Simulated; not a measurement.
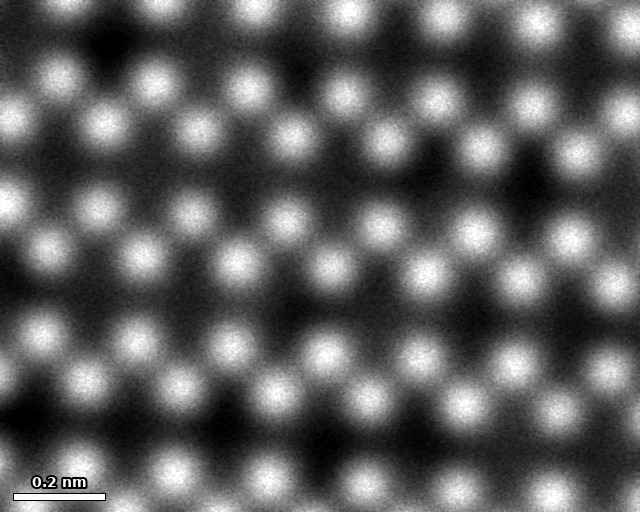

Z-contrast image of In (P6_3/mmc, No. 194) along [201]. Simulation: incoherent imaging, intensity Z^1.7 per atom, probe width 0.94 Å, thin sample. The probe carries 15 % of its weight in a tail 2.5 times as wide. Shot noise, a slight drift and the speckle of an amorphous layer were added. Atomic positions: the geometry relaxed with DFT PBEsol, scalar-relativistic, plane waves, PAW.

**Interpret the image.**

The columns repeat on a centred rectangular net of 2.10 × 5.73 Å (plane group c2mm). All columns are alike (In). The shortest distance between visible columns is 1.42 Å in projection. Along the beam the structure repeats every 8.56 Å (by the cell; the image doesn't show it).

The PBEsol cell relaxation behind this (2 atoms in its input) took 14 s of wall time on one thread (processor not recorded). The program was a development build.
